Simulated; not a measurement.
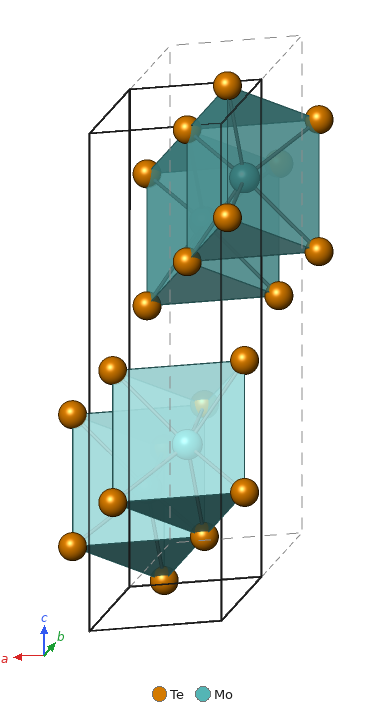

Polyhedral drawing of the structure, looking from a general direction. The structure is repeated 1×2×1 times; solid lines mark one conventional unit cell. Some neighbours outside the box are added.

What is this?

The formula is Te2Mo. It is primitive hexagonal, space group P6_3/mmc (No. 194). Among the common structure types it is 2H molybdenite (MoS₂) type. With Z = 2, the cell contains 4 Te, 2 Mo. The polyhedra are MoTe6 trigonal prisms; they share edges. The neighbours of Te are three Mo in a trigonal pyramidal arrangement. Each Mo has six Te in a trigonal prismatic arrangement. The contacts within bonding distance build Te2Mo layers parallel to (001).

The model was built from a structure listed in the Materials Project. The final geometry of a relaxation with DFT PBE+D3(BJ), scalar-relativistic, plane waves, PAW is shown.

Timing: a run of the PBE+D3(BJ) cell relaxation behind this (6 atoms in its input) needed 12 s of wall time on one thread of Intel Xeon 6975P-C (Granite Rapids). The host was shared with other jobs. The program was a development build.
